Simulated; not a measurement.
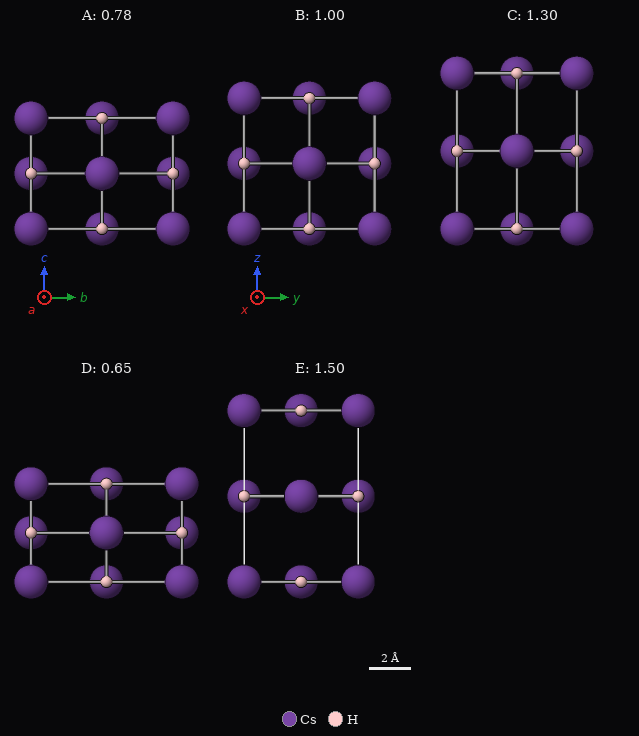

Crystalline CsH (Fm-3m): the ratio of the cell's length along z to its lengths across, counted as 1 for the reference, is changed at fixed volume (a tetragonal or Bain path), with the atoms kept at their fractional coordinates. x, y and z are the Cartesian axes of the input. Style: ball-and-stick. Shown: the conventional cell (4 times the calculation's cell), along the a axis. Lengths and directions refer to the drawn axes.

All numbers below come from DFT LDA, scalar-relativistic, plane waves, PAW. Settings: plane-wave cutoff 420 eV; k-point mesh 8 × 8 × 8; occupations gaussian; smearing width 0.05 eV; no spin polarisation. Energies (free energies at the smearing named) are counted from the cell as listed in its source, which wasn't relaxed.

Rank the frames from lowest to highest energy.

Lowest first: B (the relative ratio 1.00, 0 meV/atom), C (the relative ratio 1.30, 64 meV/atom), A (the relative ratio 0.78, 106 meV/atom), E (the relative ratio 1.50, 143 meV/atom), D (the relative ratio 0.65, 421 meV/atom). Over the whole scan: the lowest computed point lies at the relative ratio 1.00 (0 meV/atom). The end points stand at 421 meV/atom (0.65) and 143 meV/atom (1.50). The unrelaxed reference is under a pressure of −1.3 GPa. The distortion takes the space group from Fm-3m to I4/mmm. At the relative ratio 1.50 the cell of the drawing goes a 6.376 → 5.570 Å, b 6.376 → 5.570 Å, c 6.376 → 8.355 Å.

Timing: 13 of the runs behind this (LDA single point; inputs of 2 atoms) needed 1.7 to 3.1 s of wall time each (median 2.4 s), on one thread of Arm Neoverse V1. Launch command: `dft run input.yaml --threads 1 --pin off --max-ram 2560MiB --backend cpu --events-out ev --progress --plain --runs-dir out`. The hosts were shared, so the times are rough. The program was a development build.
